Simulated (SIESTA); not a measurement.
# A series of single points on HgF$_{2}$

System: HgF$_{2}$ (Fm-3m, 3 atoms in the cell).
Method: Kohn-Sham DFT of a periodic cell, LDA, PseudoDojo 0.4 standard, converted to PSML, no spin polarisation (SIESTA 5.4.2).

The 7 runs differ only in the geometry, by an even scaling of the cell at fixed fractional positions. The structure derives from an entry of the Crystallography Open Database.

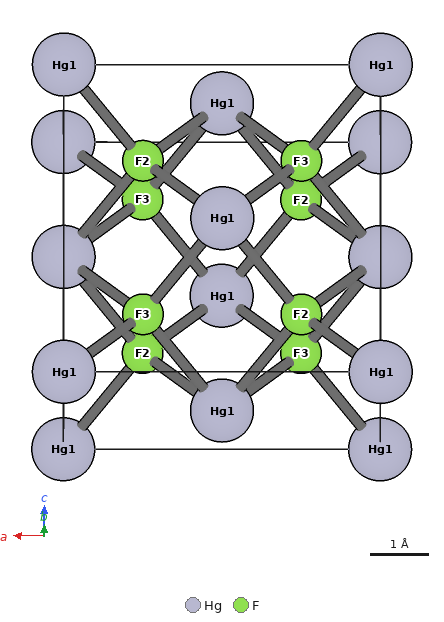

Figure 1. The structure of run 4 (ball-and-stick view of the cell 4 times as large as that of the calculation, set on its symmetry axes, seen at an oblique angle; atoms are numbered from 1 in the order of the input). An atom can appear more than once, as a periodic image.

### Input of run 4
```
SystemName                      HgF2
SystemLabel                     HgF2
NumberOfSpecies                 2
NumberOfAtoms                   3
%block ChemicalSpeciesLabel
  1  80 Hg
  2   9 F
%endblock ChemicalSpeciesLabel

LatticeConstant                 1.0 Ang
%block LatticeVectors
     0.0000000000     2.7700000000     2.7700000000
     2.7700000000     0.0000000000     2.7700000000
     2.7700000000     2.7700000000     0.0000000000
%endblock LatticeVectors
AtomicCoordinatesFormat         Fractional
%block AtomicCoordinatesAndAtomicSpecies
     0.0000000000     0.0000000000     0.0000000000  1  Hg
     0.7500000000     0.7500000000     0.7500000000  2  F
     0.2500000000     0.2500000000     0.2500000000  2  F
%endblock AtomicCoordinatesAndAtomicSpecies

%block kgrid.MonkhorstPack
    8   0   0  0.0
    0   8   0  0.0
    0   0   8  0.0
%endblock kgrid.MonkhorstPack
XC.Functional                   LDA
XC.Authors                      PW92
PAO.BasisSize                   DZP
PAO.EnergyShift                 0.003 Ry
Mesh.Cutoff                     800 Ry
OccupationFunction              FD
ElectronicTemperature           0.05 eV
MaxSCFIterations                120
SCF.MustConverge                false
SCF.Mixer.Method                Pulay
SCF.Mixer.Weight                0.25
SCF.Mixer.History               8
SCF.DM.Tolerance                5.0e-05
SCF.H.Tolerance                 1.0e-03 eV
WriteForces                     true
Charge.Mulliken                 end
BandLinesScale                  ReciprocalLatticeVectors
%block BandLines
    1    0.000000   0.000000   0.000000  \Gamma
   12    0.500000   0.000000   0.500000  X
    6    0.500000   0.250000   0.750000  W
    4    0.375000   0.375000   0.750000  K
   13    0.000000   0.000000   0.000000  \Gamma
   11    0.500000   0.500000   0.500000  L
    8    0.625000   0.250000   0.625000  U
    4    0.500000   0.250000   0.750000  W
    9    0.500000   0.500000   0.500000  L
    8    0.375000   0.375000   0.750000  K
    1    0.625000   0.250000   0.625000  U
    4    0.500000   0.000000   0.500000  X
%endblock BandLines
%block PAO.Basis
  Hg 5
  n=5 0 2
    2.588 0.000
  n=6 0 2
    5.669 0.000
  n=5 1 2
    3.064 0.000
  n=6 1 1
    5.669
  n=5 2 2
    4.977 0.000
%endblock PAO.Basis
```

Command:
```bash
siesta HgF2.fdf > HgF2.out 2>&1
```

Run 3 has the same physical settings and fractional positions; its lattice vectors (Å) are:
```
   0.000000    2.751409    2.751409
   2.751409    0.000000    2.751409
   2.751409    2.751409    0.000000
```

### Results, with one run withheld

```tsv
run	volume per atom (Å³)	free energy per atom, from the lowest run given (meV)	pressure (GPa)	gap on the mesh (eV)
1	13.319	0.00	1.41	1.09
2	13.603	0.01	−1.29	1.09
3	13.886	?	?	?
4	14.169	12.87	−5.84	1.09
5	14.453	24.97	−7.80	1.09
6	14.736	40.19	−9.38	1.08
7	15.019	58.14	−10.88	1.07
```

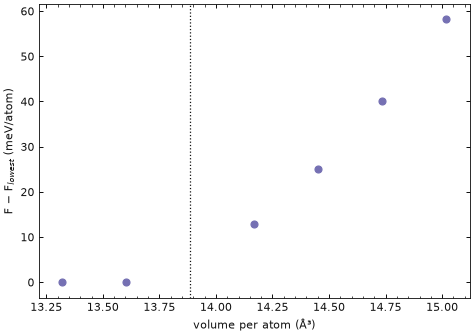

Figure 2. Free energy per atom of the runs given; the dotted line marks run 3.

Fit the runs given and predict run 3.

A cubic polynomial in V^(−2/3) (the Birch–Murnaghan form), fitted to the 6 runs given, misses them by at most 0.04 meV per atom. With x = V^(−2/3) − 0.17057 Å⁻², it reads F = 13.881 − 4691 x + 3.7607e+05 x² + 6.1392e+05 x³ (meV per atom). At run 3 it gives 4.45 meV per atom, and the run itself gives 4.41. The slope of the fit gives a pressure −dF/dV of −3.70 GPa there, and the run prints −3.68 GPa. The fit has its minimum at 13.461 Å³ per atom, where V d²F/dV² gives 128 GPa: the bulk modulus at this level, since symmetry fixes the shape and the positions.

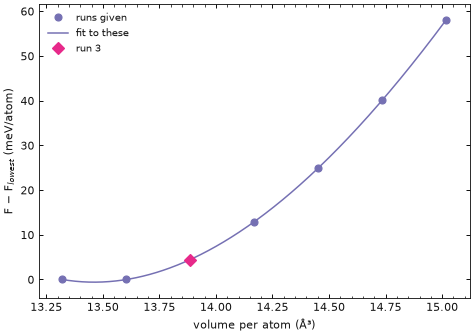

Figure 3. The fit and the withheld run.

### Some lines of the output (run 3)
```
[...]
outcell: Cell volume (Ang**3)        :     41.6577
stepf: Fermi-Dirac step function
siesta: Etot    =     -5855.450903
siesta: FreeEng =     -5855.475413
        iscf     Eharris(eV)        E_KS(eV)     FreeEng(eV)     dDmax    Ef(eV) dHmax(eV)
siesta: E_KS(eV) =            -5872.6214
siesta: E_KS - E_eggbox =     -5872.6214
siesta: Etot    =     -5872.621406
siesta: FreeEng =     -5872.621407
siesta:         Fermi =      -5.226850
siesta: Cell volume =         41.657709 Ang**3
    Orbital volume contribution        =           0.900168 eV
```

Notes: Points of doubt noted for this run: mulliken charges of long orbitals; valence orbitals made in semicore potential. Spin–orbit coupling is left out, which matters for Hg. With a small basis of atomic orbitals these values can differ much from converged plane-wave results.

Wall time of the runs with 3 atoms in the input: LDA single point (6 runs), 18 to 20 s each; LDA band structure, 20 s. They ran on one thread of Arm Neoverse V2. Launch command of the longest: `siesta < HgF2.fdf > HgF2.out 2>&1`. The times give a sense of scale, and aren't a controlled comparison. The hosts were shared with other jobs, which can slow a run.
